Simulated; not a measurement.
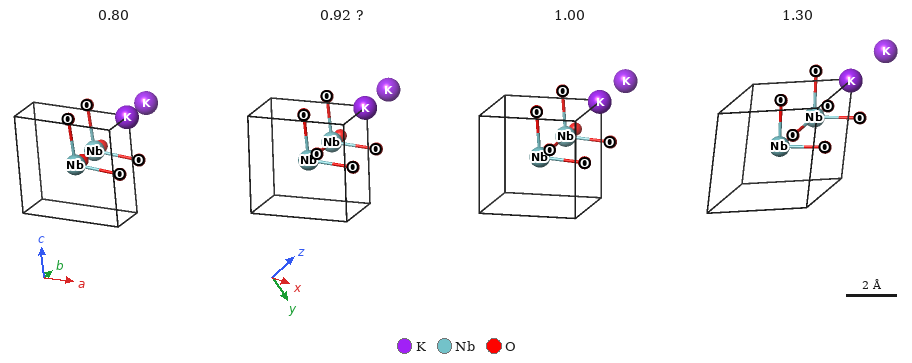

Crystalline KNbO3 (R3m): the ratio of the cell's length along z to its lengths across, counted as 1 for the reference, is changed at fixed volume (a c/a path), with the atoms kept at their fractional coordinates. x, y and z are the Cartesian axes of the input. The picture is a ball-and-stick view of the cell of the calculation, repeated 1 × 2 × 1 with one cell outlined, seen slightly off an axis.

Theory: DFT PBE, scalar-relativistic, plane waves, PAW. Set-up: plane-wave cutoff 420 eV; k-point mesh 9 × 9 × 9; occupations gaussian; smearing width 0.05 eV; no spin polarisation. Energies (free energies at the smearing named) are counted from the cell as listed in its source, which wasn't relaxed.

| axial ratio over its reference value | ΔE (meV/atom) |
| --- | --- |
| 0.80 | 244 |
| 0.85 | 129 |
| 0.92 | ? |
| 0.96 | 8 |
| 1.00 | 0 |
| 1.05 | 11 |
| 1.10 | 42 |
| 1.20 | 155 |
| 1.30 | 324 |

### One row is withheld. What is its energy?

A straight line between the two neighbours gives 52 meV/atom. A cubic through the four nearest rows (0.80, 0.85, 0.96, 1.00) gives, with Lagrange weights, (−0.1400)(244) + (0.4655)(129) + (0.9545)(8) + (−0.2800)(0) = 34 meV/atom. The calculation gives 34 meV/atom, so the cubic is right to the digits shown and the straight line 18 meV/atom too high, as the curve bends upwards here.

The whole profile:

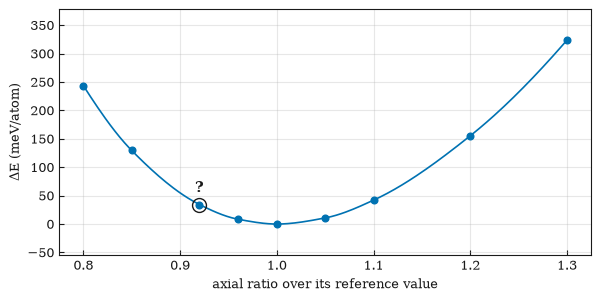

Cost: 9 of the runs behind this (PBE single point; inputs of 5 atoms) took 5.8 to 6.6 s of wall time each (median 6.1 s), on one thread (processor not recorded). Launch command: `dft run input.yaml --threads 1 --pin off --max-ram 1228MiB --backend cpu --events-out ev --progress --plain --runs-dir out`. The program was a development build.
